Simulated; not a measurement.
S: several calculations on one system

Part 1: Relaxation

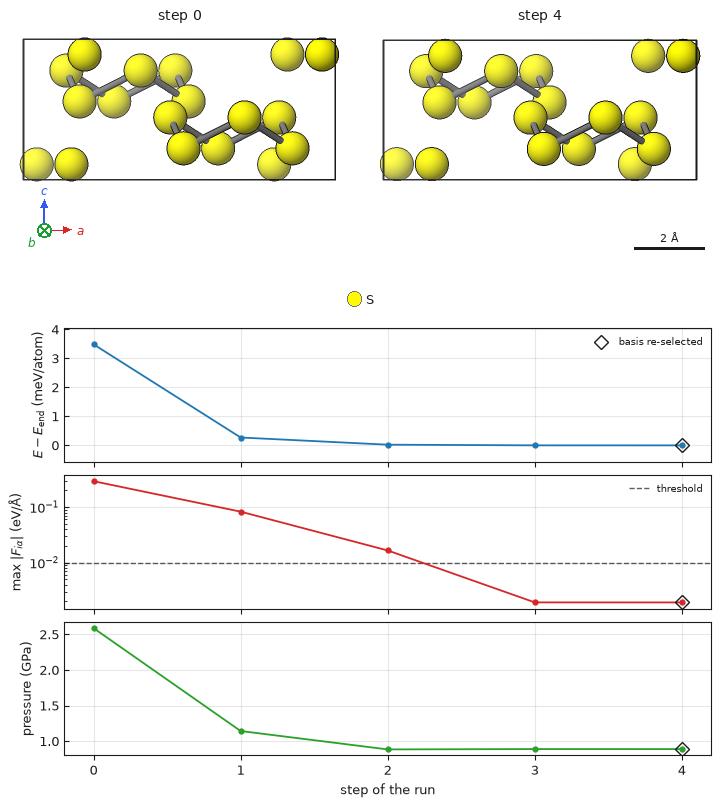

First and last geometry of a relaxation of a crystal of S (set up in R-3), with the history of the run. A ball-and-stick model of the conventional cell (3 times the calculation's cell), seen along the b axis. Lengths and directions refer to the drawn axes.

Case: volume × 0.94, shape and atoms relaxed.

Computed with DFT PBE+D3(BJ), scalar-relativistic, plane waves, PAW. Settings: plane-wave cutoff 420 eV; k-point mesh 9 × 9 × 9; occupations gaussian; smearing width 0.02 eV; no spin polarisation; cell relaxed at fixed volume; force threshold 0.01 eV/Å; at most 30 steps.

**Read the history and describe the run.**

It converged. The largest moves relative to the cell, 0.014 Å, are those of S atoms. The drawn cell changes at constant volume: a = b 10.395 → 10.437 Å (+0.4 %), c 4.063 → 4.031 Å (−0.8 %). Near-neighbour distances that change, for instance: S–S 2.059 → 2.079 Å. The space group stays R-3 (No. 148). After 3 accepted moves (4 points after the start) the energy has fallen by 3.5 meV per atom. The largest force component goes from 0.29 to 0.0019 eV/Å. Pressure: 2.59 GPa at the start and 0.89 GPa at the end. At 1 point the geometry stayed and the basis and grid were re-selected for the new cell (energy shift of less than 0.05 meV per atom at most each time). The run took 35 s on 1 thread of AMD EPYC 9R45 96-Core Processor (Zen 5), on a shared host, peak memory 0.63 GiB.

Part 2: Relaxation

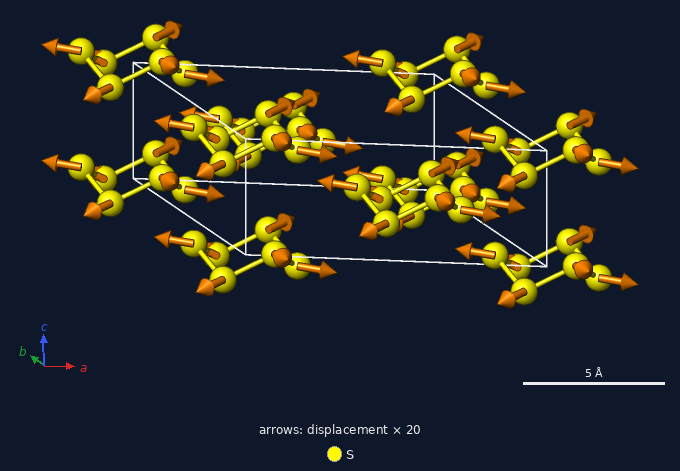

A relaxation of solid S (set up in R-3). The starting structure is drawn; orange arrows show the displacements (the part carried along by the change of the cell is left out), magnified 20 times.

A ball-and-stick model of the conventional cell (3 times the calculation's cell), seen slightly off an axis. Lengths and directions refer to the drawn axes.

Theory: DFT PBE+D3(BJ), scalar-relativistic, plane waves, PAW; settings changed.

The input:
```yaml
crystal:
  lattice:
    - [5.409, 3.122887606, 1.4266666667]
    - [-5.409, 3.122887606, 1.4266666667]
    - [0.0, -6.2457752121, 1.4266666667]
  atoms:
    - { symbol: S, position: [0.2509, 0.1483, 0.9173] }
    - { symbol: S, position: [0.9173, 0.2509, 0.1483] }
    - { symbol: S, position: [0.1483, 0.9173, 0.2509] }
    - { symbol: S, position: [0.7491, 0.8517, 0.0827] }
    - { symbol: S, position: [0.0827, 0.7491, 0.8517] }
    - { symbol: S, position: [0.8517, 0.0827, 0.7491] }
basis:
  ecutwfc: 420
kpoints:
  mp_grid: { grid: [9, 9, 9] }
hamiltonian:
  xc: pbe
  dispersion: d3bj
scf:
  occupations: { method: gaussian, width: 0.02 }
  mixing: { algorithm: anderson, beta: 0.05 }
output:
  forces: true
  eigenvalues: true
  stress: true
relax:
  adjacent_minimum: "off"
  f_tol: 0.005
  max_steps: 80
  cell: { stress_tol: 0.05 }
```

Command:
```bash
dft run input.yaml --threads 1 --pin off --max-ram 2560MiB --backend cpu --events-out ev --progress --plain --runs-dir out
```

What happened in the run?

Answer. The largest moves relative to the cell, 0.074 Å, are those of S1, S2, S3, S4, S5 and S6. S5 goes along [3 0 −1]. The drawn cell changes as follows: a = b 10.818 → 10.569 Å (−2.3 %), c 4.280 → 4.181 Å (−2.3 %); the volume changes by −6.8 %. Some distances before and after: S1–S5 2.057 → 2.081 Å. The space group stays R-3 (No. 148). After 5 accepted moves (6 points after the start) the energy has fallen by 10.1 meV per atom. Largest force component: 0.41 eV/Å at the start, 0.0029 eV/Å at the end. The pressure goes from 1.15 to −0.01 GPa. The SCF was repeated once at an unchanged geometry on a basis and grid sized afresh for the cell, which shifted the energy by less than 0.05 meV per atom at most.

Part 3: A change

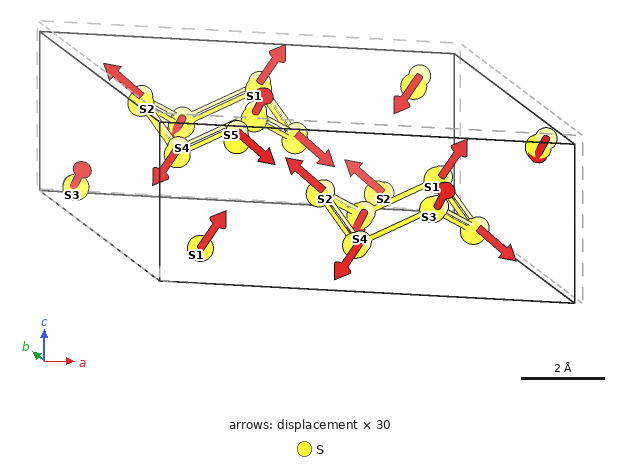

Solid S (set up in R-3), drawn pale, and a changed version of it, drawn solid. The red arrows show how the atoms are displaced (without the part that the change of the cell carries along), magnified 30 times. The picture is a ball-and-stick view of the conventional cell (3 times the calculation's cell), seen slightly off an axis. Lengths and directions refer to the drawn axes.

Method: DFT PBE+D3(BJ), scalar-relativistic, plane waves, PAW. (plane-wave cutoff 420 eV; k-point mesh 9 × 9 × 9; occupations gaussian; smearing width 0.02 eV; no spin polarisation)

### Describe the change and its computed effect.

The volume is changed by −9.0 %. The cell's shape and the atoms are relaxed at that volume. The energy rises by 8.5 meV per atom. Pressure: 0.0 GPa before, 1.5 GPa after. Cell: a = b 10.566 → 10.363 Å (−1.9 %), c 4.184 → 3.958 Å (−5.4 %). Volume −9.0 %. The largest moves relative to the cell, 0.042 Å, are those of S atoms. The space group stays R-3 (No. 148).

Part 4: A change

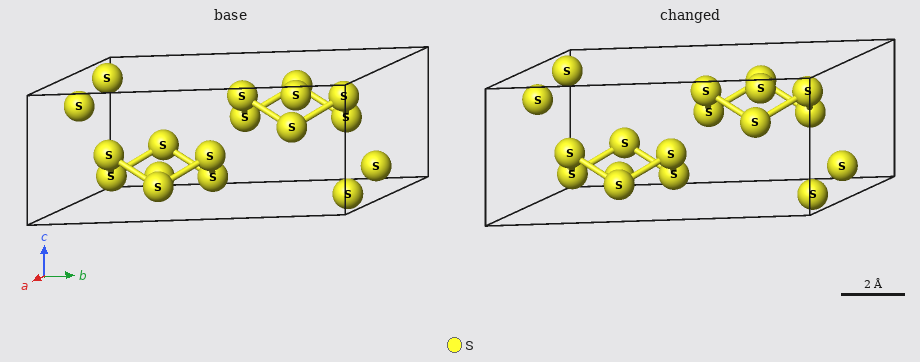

Left: a crystal of S (set up in R-3). Right: the same structure after one change, at the same scale. The picture is a ball-and-stick view of the conventional cell (3 times the calculation's cell), seen slightly off an axis. Lengths and directions refer to the drawn axes.

All numbers below come from an electronic-structure code, DFT PBE+D3(BJ), scalar-relativistic, plane waves, PAW. Set-up: plane-wave cutoff 420 eV; k-point mesh 9 × 9 × 9; occupations gaussian; smearing width 0.02 eV; no spin polarisation.

Question: What distinguishes the right structure from the left one?

Answer: The volume is changed by +10.0 %. The cell's shape and the atoms are relaxed at that volume.

Question: And its effect?

Answer: It costs 6.2 meV per atom. The pressure goes from 0.0 to −0.8 GPa. The drawn cell changes as follows: a = b 10.566 → 10.779 Å (+2.0 %), c 4.184 → 4.422 Å (+5.7 %); the volume changes by +10.0 %. The largest moves relative to the cell, 0.044 Å, are those of S atoms. The space group stays R-3 (No. 148).
